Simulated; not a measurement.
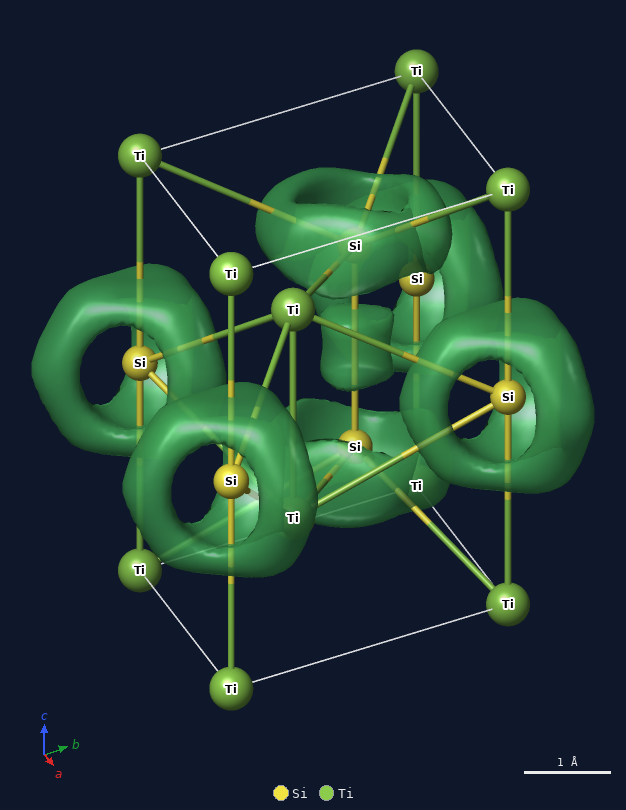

TiSi. Isosurface of the ELF at 0.7 (green), seen at an oblique angle. Core shells and regions of very low density are left out. Sticks mark near contacts.

Space group P-6m2; a cell that goes back to a database of computed crystals (as listed there, or changed since), not necessarily the ambient phase; computed without spin polarisation.

All numbers below come from DFT r2SCAN, scalar-relativistic, plane waves, PAW.

Core electrons are frozen (PAW), and the valence fields are smoothed inside the atomic spheres.

Identify the bonds, lone pairs and shells in this picture.

Answer. At this value the surface marks out one region between bonded Si–Si atoms and three regions wrapped around Si (the valence shell of each), counted in one cell of 6 atoms. Regions shared between cells count once.

Values along some short contacts:
Si–Si (2.48 Å): the ELF peaks at about 0.80 between the atoms. Ti–Ti (2.55 Å): the ELF is about 0.20 at the midpoint (no localised pair shows between them).

Does the calculation make it a metal, or give it a gap?

Answer. It is metallic or semimetallic at this level of theory: no gap opens.

The r2SCAN cell relaxation behind this (6 atoms in its input) took 9.7 min on one thread of Intel Xeon at 2.5 GHz (Skylake/Cascade Lake), with a peak memory of 0.79 GiB. Command: `dft run input.yaml --threads 1 --pin off --max-ram 2560MiB --backend cpu --events-out ev --progress --plain --runs-dir out`. The host was shared with other jobs. The program was a development build.
